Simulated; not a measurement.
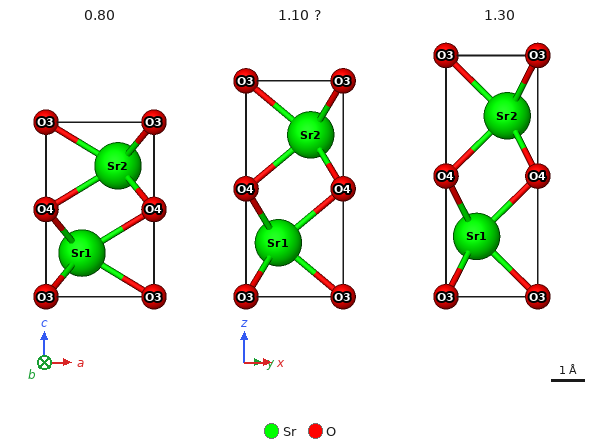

Energy scan for a crystal of SrO (P6_3/mmc), in which the ratio of the cell's length along z to its lengths across, counted as 1 for the reference, is changed at fixed volume (a c/a path), with the atoms kept at their fractional coordinates. x, y and z are the Cartesian axes of the input. The picture is a ball-and-stick view of the cell of the calculation, seen along the b axis.

Computed with DFT LDA, scalar-relativistic, plane waves, PAW. Settings: plane-wave cutoff 420 eV; k-point mesh 9 × 9 × 4; occupations gaussian; smearing width 0.05 eV; no spin polarisation. Energies (free energies at the smearing named) are counted from the cell as listed in its source, which wasn't relaxed.

```
axial ratio over its reference value  energy change (meV/atom)
                                0.80                       287
                                0.85                       152
                                0.92                        39
                                0.96                         8
                                1.00                         0
                                1.05                        19
                                1.10                         ?
                                1.20                       250
                                1.30                       528
```

Estimate the missing energy from the other rows, and compare with the calculation.

Answer. A straight line between the two neighbours gives 96 meV/atom. A cubic through the four nearest rows (1.00, 1.05, 1.20, 1.30) gives, with Lagrange weights, (−0.3333)(0) + (1.0667)(19) + (0.3333)(250) + (−0.0667)(528) = 68 meV/atom. The calculation gives 69 meV/atom, so the cubic is 1 meV/atom too low and the straight line 27 meV/atom too high, as the curve bends upwards here.

The whole profile:

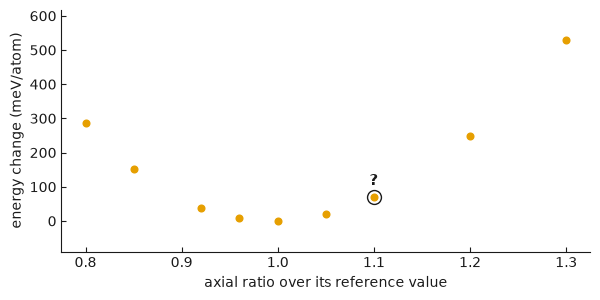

Timing: 9 of the runs behind this (LDA single point; inputs of 4 atoms) took 1.9 to 2.5 s of wall time each (median 2.1 s), on one thread (processor not recorded). The program was a development build.
